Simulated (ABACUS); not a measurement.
# Energy of HgSe along an even scaling of the cell

System: HgSe (F-43m, 2 atoms in the cell).
Method: Kohn-Sham DFT of a periodic cell, PBE, PseudoDojo NC SR 0.4.1 PBE standard, no spin polarisation (ABACUS 3.10.1).

The 7 runs differ only in the geometry, by an even scaling of the cell at fixed fractional positions. The structure derives from an entry of the Crystallography Open Database.

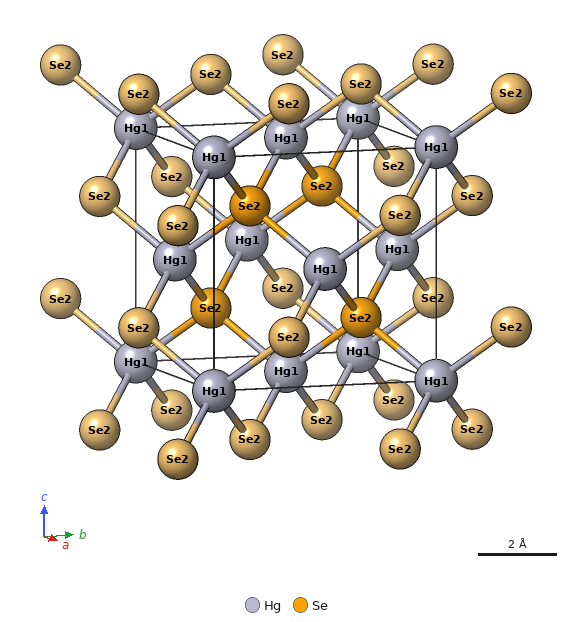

Figure 1. The structure of run 4 (ball-and-stick view of the cell 4 times as large as that of the calculation, set on its symmetry axes, seen slightly off an axis; neighbours outside the cell are drawn fainter; atoms are numbered from 1 in the order of the input).

**Input of run 4**
```
INPUT_PARAMETERS
suffix              HgSe
calculation         scf
basis_type          lcao
pseudo_dir          ./
orbital_dir         ./
symmetry            1
dft_functional      pbe
ecutwfc             100
pseudo_rcut         10
nspin               1
nbands              22
ks_solver           genelpa
smearing_method     fd
smearing_sigma      0.00367493
scf_thr             1e-07
scf_nmax            100
mixing_type         broyden
mixing_beta         0.7
cal_force           1
cal_stress          1
out_mul             1
```

**File STRU of run 4**
```
ATOMIC_SPECIES
Hg 200.5920 Hg.upf
Se 78.9710 Se.upf

NUMERICAL_ORBITAL
Hg_confined-atom_7au_3s2p2d1f.orb
Se_confined-atom_7au_2s2p2d.orb

LATTICE_CONSTANT
1.8897261246

LATTICE_VECTORS
0.0000000000 3.0390000000 3.0390000000
3.0390000000 0.0000000000 3.0390000000
3.0390000000 3.0390000000 0.0000000000

ATOMIC_POSITIONS
Direct

Hg
0.0
1
0.0000000000 0.0000000000 0.0000000000 1 1 1

Se
0.0
1
0.7500000000 0.7500000000 0.7500000000 1 1 1
```

**File KPT of run 4**
```
K_POINTS
0
Gamma
8 8 8 0 0 0
```

Command:
```bash
OMP_NUM_THREADS=1 mpirun -np 4 abacus > log
```

Run 3 differs from it as follows:
```diff
-0.0000000000 3.0390000000 3.0390000000
-3.0390000000 0.0000000000 3.0390000000
-3.0390000000 3.0390000000 0.0000000000
+0.0000000000 3.0186034123 3.0186034123
+3.0186034123 0.0000000000 3.0186034123
+3.0186034123 3.0186034123 0.0000000000
```

**Results, with one run withheld**

| run | volume per atom (Å³) | free energy per atom, from the lowest run given (meV) | pressure (GPa) |
| --- | --- | --- | --- |
| 1 | 26.383 | 117.48 | 10.28 |
| 2 | 26.944 | 84.64 | 8.46 |
| 3 | 27.505 | ? | ? |
| 4 | 28.067 | 36.62 | 5.36 |
| 5 | 28.628 | 20.24 | 4.05 |
| 6 | 29.189 | 8.14 | 2.87 |
| 7 | 29.751 | 0.00 | 1.81 |

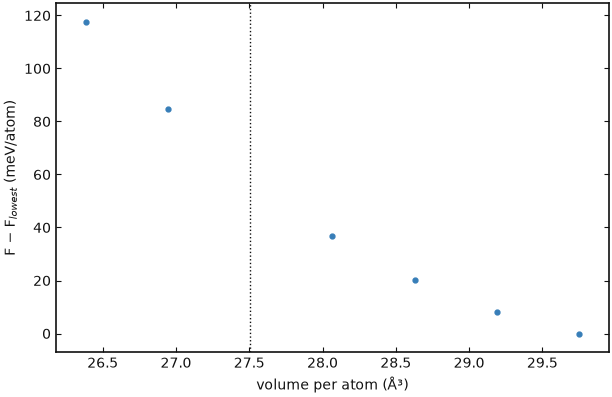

Figure 2. Free energy per atom of the runs given; the dotted line marks run 3.

What should run 3 give?

A cubic polynomial in V^(−2/3) (the Birch–Murnaghan form), fitted to the 6 runs given, misses them by at most 0.03 meV per atom. With x = V^(−2/3) − 0.10815 Å⁻², it reads F = 34.986 + 12731 x + 1.0153e+06 x² + 5.0737e+06 x³ (meV per atom). At run 3 it gives 57.93 meV per atom, and the run itself gives 57.94. The slope of the fit gives a pressure −dF/dV of 6.82 GPa there, and the run prints 6.82 GPa. The fit has no minimum inside this range.

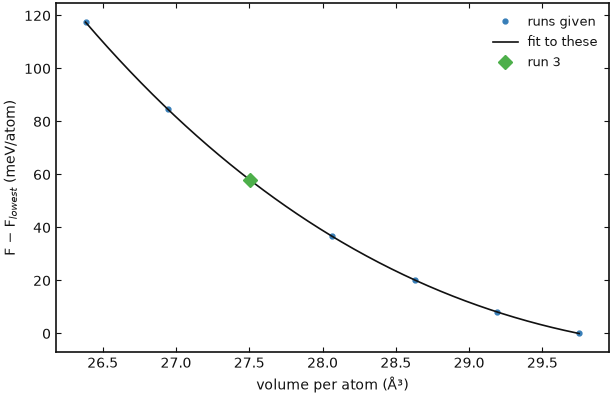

Figure 3. The fit and the withheld run.

**Some lines of the output (run 3)**
```
[...]
 E_Fermi        0.6847023651         9.3158535999
 E_Fermi        0.7076670099         9.6283036218
 E_Fermi        0.7024951197         9.5579364454
 E_Fermi        0.7026476136         9.5600112308
 E_Fermi        0.7028772982         9.5631362498
 E_Fermi        0.7029112738         9.5635985123
 E_Fermi        0.7029347014         9.5639172616
 E_Fermi        0.7029341584         9.5639098731
 E_KS(sigma->0) -575.7214218084      -7833.0917972551
 E_Fermi        0.7029342942         9.5639117211
 final etot is -7833.0920882 eV
 EFERMI = 9.5639117211 eV
 TOTAL-PRESSURE: 68.242677 KBAR
 !FINAL_ETOT_IS -7833.0920881567408287 eV
```

Notes: Points of doubt noted for this run: home made orbitals. Spin–orbit coupling is left out, which matters for Hg.

Wall-clock times with 2 atoms in the input: PBE single point, 5 s; PBE equation of state (6 runs), 4.7 to 5.5 s each. They ran on 4 MPI ranks of AMD EPYC 7B13 (Zen 3). Each time covers all that its run computed. The hosts were shared with other jobs.
